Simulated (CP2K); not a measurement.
# Energy of LuSe along an even scaling of the cell

System: LuSe (Fm-3m, 2 atoms in the cell).
Method: Kohn-Sham DFT of a periodic cell, PBE, GTH-PBE with UZH-DZVP basis, no spin polarisation (CP2K 2026.2).

The 6 runs differ only in the geometry, by an even scaling of the cell at fixed fractional positions. The structure derives from an entry of the Crystallography Open Database.

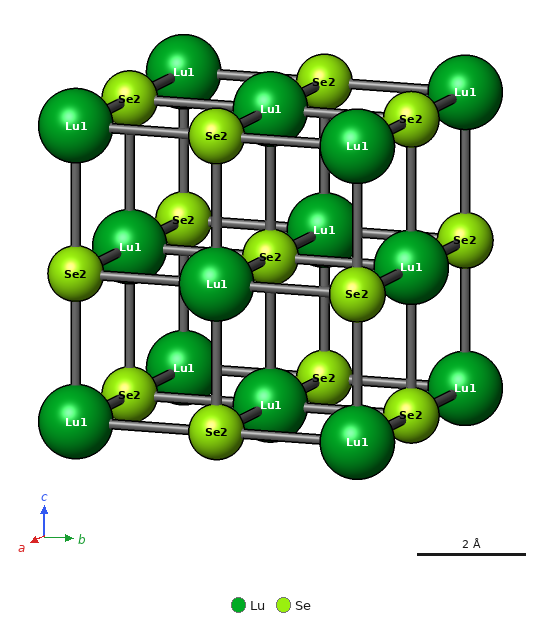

Figure 1. The structure of run 4 (ball-and-stick view of the cell 4 times as large as that of the calculation, set on its symmetry axes, seen slightly off an axis; atoms are numbered from 1 in the order of the input).

## Input of run 4
```
&GLOBAL
  PROJECT luse_eos
  RUN_TYPE ENERGY_FORCE
  PRINT_LEVEL LOW
&END GLOBAL
&FORCE_EVAL
  METHOD QS
  STRESS_TENSOR ANALYTICAL
  &DFT
    BASIS_SET_FILE_NAME BASIS_MOLOPT_UCL
    BASIS_SET_FILE_NAME BASIS_MOLOPT_UZH
    POTENTIAL_FILE_NAME GTH_POTENTIALS
    WFN_RESTART_FILE_NAME previous-RESTART.kp
    &MGRID
      CUTOFF 450
      REL_CUTOFF 60
      NGRIDS 4
    &END MGRID
    &QS
      METHOD GPW
      EPS_DEFAULT 1.0E-10
    &END QS
    &KPOINTS
      SCHEME MONKHORST-PACK 8 8 8
      GAMMA_CENTERED T
      SYMMETRY T
      SYMMETRY_BACKEND SPGLIB
    &END KPOINTS
    &SCF
      SCF_GUESS RESTART
      EPS_SCF 1.0E-6
      MAX_SCF 100
      ADDED_MOS 10
      CHOLESKY OFF
      EPS_EIGVAL 1.0E-7
      &DIAGONALIZATION ON
        ALGORITHM STANDARD
      &END DIAGONALIZATION
      &MIXING ON
        METHOD BROYDEN_MIXING
        ALPHA 0.4
        BETA 1.5
        NBUFFER 8
      &END MIXING
      &SMEAR ON
        METHOD FERMI_DIRAC
        ELECTRONIC_TEMPERATURE 580.23
      &END SMEAR
    &END SCF
    &XC
      &XC_FUNCTIONAL PBE
      &END XC_FUNCTIONAL
    &END XC
    &PRINT
      &KPOINTS ON
      &END KPOINTS
      &MULLIKEN ON
      &END MULLIKEN
      &MO ON
        ENERGIES T
        OCCUPATION_NUMBERS T
        &EACH
          QS_SCF 0
        &END EACH
        ADD_LAST NUMERIC
      &END MO
    &END PRINT
  &END DFT
  &SUBSYS
    &CELL
      ABC 3.9689396127 3.9689396126 3.9689396127
      ALPHA_BETA_GAMMA 60.0000000003 60.0000000008 60.0000000000
      PERIODIC XYZ
    &END CELL
    &COORD
      SCALED
      Lu  0.0000000000 0.0000000000 0.0000000000
      Se  0.5000000000 0.5000000000 0.5000000000
    &END COORD
    &KIND Lu
      BASIS_SET DZVP-MOLOPT-SR-GTH-q25
      POTENTIAL GTH-PBE-q25
    &END KIND
    &KIND Se
      BASIS_SET DZVP-MOLOPT-PBE-GTH-q6
      POTENTIAL GTH-PBE-q6
      POTENTIAL_FILE_NAME POTENTIAL_UZH
    &END KIND
    &PRINT
      &ATOMIC_COORDINATES ON
      &END ATOMIC_COORDINATES
      &CELL ON
      &END CELL
    &END PRINT
  &END SUBSYS
  &PRINT
    &FORCES ON
    &END FORCES
    &STRESS_TENSOR ON
    &END STRESS_TENSOR
  &END PRINT
&END FORCE_EVAL
```

Command:
```bash
OMP_NUM_THREADS=4 cp2k.psmp -i luse_eos.inp -o luse_eos.out
```

Lattice vectors (Å) and fractional positions of run 4:
```
   3.968940    0.000000    0.000000
   1.984470    3.437203    0.000000
   1.984470    1.145734    3.240626
Lu  0.000000  0.000000  0.000000
Se  0.500000  0.500000  0.500000
```

Run 2 has the same physical settings and fractional positions; its lattice vectors (Å) are:
```
   3.889539    0.000000    0.000000
   1.944770    3.368440    0.000000
   1.944770    1.122813    3.175796
```

## Results, with one run withheld

| run | volume per atom (Å³) | free energy per atom, from the lowest run given (meV) | pressure (GPa) |
| --- | --- | --- | --- |
| 1 | 20.371 | 71.24 | 11.00 |
| 2 | 20.804 | ? | ? |
| 3 | 21.238 | 25.36 | 6.12 |
| 4 | 22.104 | 3.41 | 2.13 |
| 5 | 22.538 | 0.00 | 0.44 |
| 6 | 22.971 | 0.88 | −1.06 |

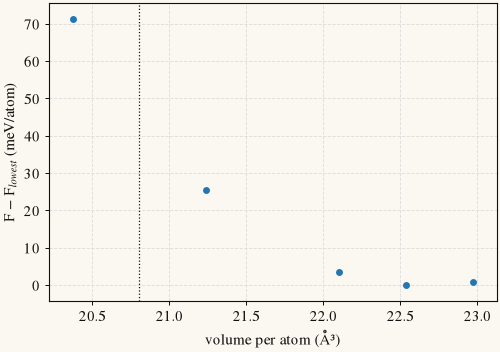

Figure 2. Free energy per atom of the runs given; the dotted line marks run 2.

What should run 2 give?

A cubic polynomial in V^(−2/3) (the Birch–Murnaghan form), fitted to the 5 runs given, misses them by at most 0.02 meV per atom. With x = V^(−2/3) − 0.12810 Å⁻², it reads F = 8.4736 + 5405.6 x + 8.4802e+05 x² + 1.4274e+06 x³ (meV per atom). At run 2 it gives 45.01 meV per atom, and the run itself gives 45.00. The slope of the fit gives a pressure −dF/dV of 8.44 GPa there, and the run prints 8.44 GPa. The fit has its minimum at 22.658 Å³ per atom, where V d²F/dV² gives 81.8 GPa: the bulk modulus at this level, since symmetry fixes the shape and the positions.

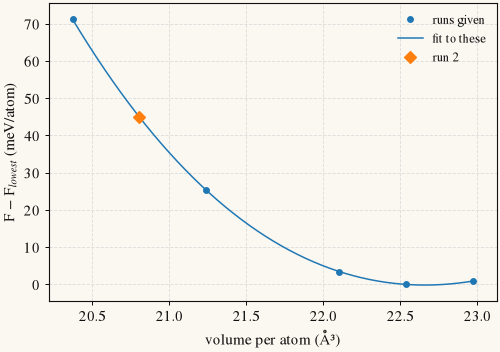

Figure 3. The fit and the withheld run.

## Some lines of the output (run 2)
```
[...]
 CELL| Volume [angstrom^3]:                                            41.608258
 CELL_REF| Volume [angstrom^3]:                                        41.608258
                        Smear method:                                FERMI_DIRAC
  Step     Update method      Time    Convergence         Total energy    Change
  Fermi energy:                                                 0.38954235944172
  Total energy:                                              -272.25623645130156
  Total energy (extrapolated to T->0):                       -272.25604390732991
 MO| E(Fermi):            0.389542 a.u.         10.599987 eV
 MO| Band gap:            0.151228 a.u.          4.115122 eV
```

Cost: 6 timed runs behind this (PBE single point; inputs of 2 atoms) needed 62 to 69 s of wall time each (median 66 s), on 4 threads of Arm Neoverse V1. The hosts were shared with other jobs, which can slow a run.
